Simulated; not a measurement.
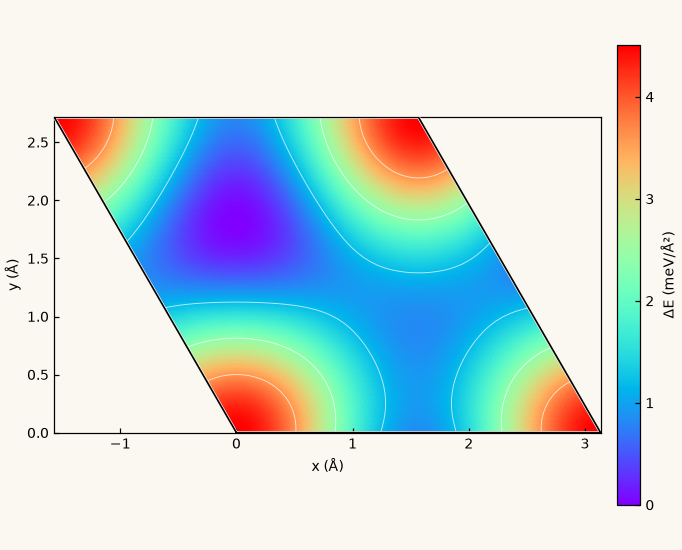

A bilayer of two MoS₂ sheets (1T type) (6 atoms in the cell). The upper layer of a bilayer is slid over the lower one; relaxed at each slide: nothing; the origin of the map has S4 above S3; the distance between the facing planes is held at 3.44 Å. Places are given modulo a cell vector. The map is drawn in real space over the plane of the slide. The scan uses a 6 × 6 grid; 10 points were computed and 26 follow by symmetry. Energies are in meV/Å², from the lowest grid point. At a held distance the lowest stacking need not be the one that binds best once the distance relaxes. Method: DFT PBE+D3(BJ), scalar-relativistic, plane waves, PAW. Settings: cutoff 420 eV, k-mesh 12×12×1, gaussian smearing 0.1 eV, no spin polarisation.

Drawn: a smooth colour map with a few white contour lines, the outline of one cell of the plane. Between grid points the surface is interpolated.

The lowest grid point is at (2/6, 4/6) of the cell vectors. A higher local minimum lies near (4/6, 2/6) of the cell vectors (0.82 meV/Å² above the lowest at that grid point). The highest grid point, (0/6, 0/6) of the cell vectors, lies 4.51 meV/Å² above the lowest. On the interpolated surface the easiest way out of the lowest well to the well at (4/6, 2/6) of the cell vectors passes a barrier of about 0.95 meV/Å². Facing atoms of the upper layer at the lowest point: S above Mo of a deeper plane, the Mo behind them above S; at the highest: S above S, the Mo behind them above S.

The scan is repeated with another setting: the distance between the facing planes is held at 3.84 Å; all else is set up alike.

**What will the new map look like?**

The lowest place stays at (2/6, 4/6) of the cell vectors. The span from the lowest to the highest grid point shrinks from 4.51 to 1.12 meV/Å². Further apart, the short-range repulsion between facing atoms, which depends on the stacking, fades. In the new map: facing atoms of the upper layer at the lowest point: S above Mo of a deeper plane, the Mo behind them above S; at the highest: S above S, the Mo behind them above S.

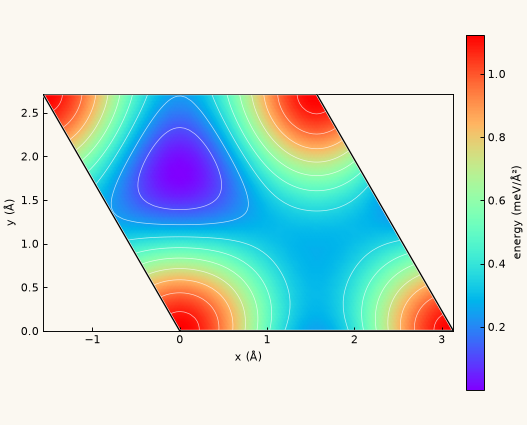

The map after the change, on a colour scale of its own. Drawn: a smooth colour map with a few white contour lines, the outline of one cell of the plane. Between grid points the surface is interpolated.

PAW datasets: the set soft_1.

Of two timed runs behind this (inputs of 6 atoms), the shorter took 84 s of wall time and the longer 2.1 min, on 2 threads of Intel Xeon Platinum 8259CL (Skylake/Cascade Lake) or Intel Xeon Platinum 8488C (Sapphire Rapids). Launch command: `dft run input.yaml --threads 2 --pin off --max-ram 6144MiB --backend cpu --events-out ev --progress --plain --runs-dir out`. The hosts were shared, and the program was a development build.
